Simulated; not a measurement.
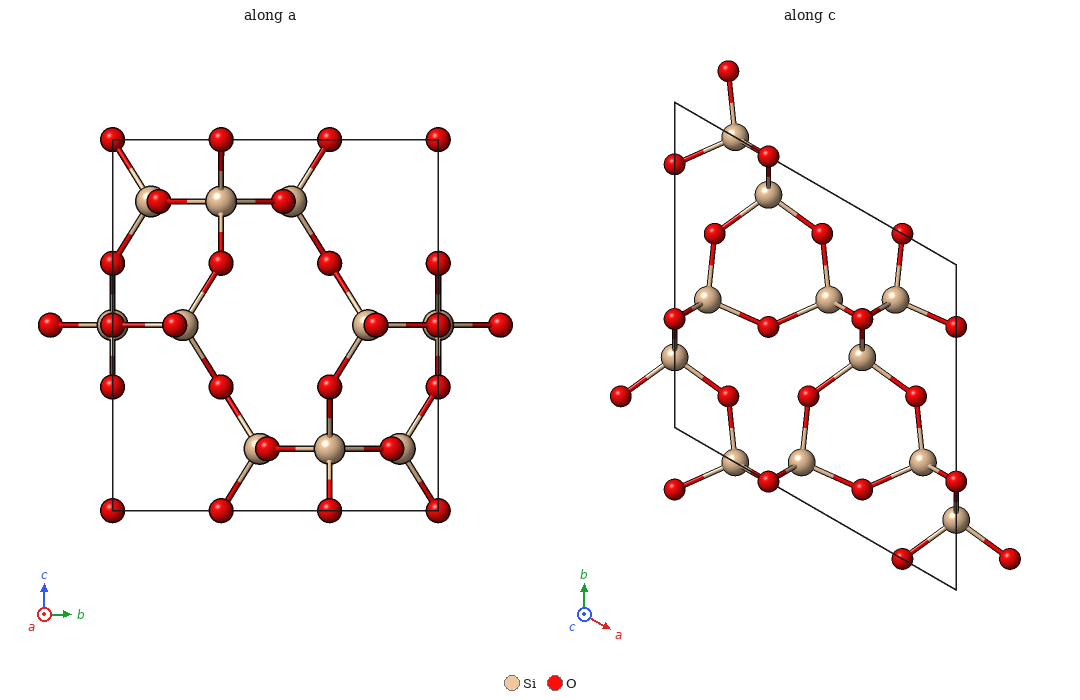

View along the a axis and along the c axis, drawn as a ball-and-stick model. The conventional unit cell is drawn as a box. A few atoms beyond the faces are included.

SiO2, space group R32 (No. 155), a = 7.92 Å, b = 7.92 Å, c = 7.82 Å, α = 90.00°, β = 90.00°, γ = 120.00°.

The calculation used an electronic-structure code, DFT LDA, scalar-relativistic, plane waves, PAW, with an energy cutoff of 420 eV, k-points about 0.20 Å⁻¹ apart, Gaussian smearing of 0.05 eV, no spin polarisation.

Q: Does it come out as a metal, or with a gap?

A: An insulator at this level, with a gap of 5.59 eV on the k-mesh (the true edges may lie between mesh points, so the gap can be somewhat smaller).

Q: How far is the cell from zero pressure?

A: The computed pressure is 0.0 GPa, close to zero.

It goes back to a structure listed in the Materials Project. Earlier steps of the study, as a rule a relaxation of our own, may have changed the cell and positions, so they can lie some per cent off the listed ones. An electronic-structure calculation with the program was run on it.

Cost: a run of the LDA single point behind this (9 atoms in its input) took 7.4 s on 2 threads of Intel Xeon Platinum 8259CL (Skylake/Cascade Lake), with a peak memory of 0.46 GiB. The host was shared with other jobs. The program was a development build.
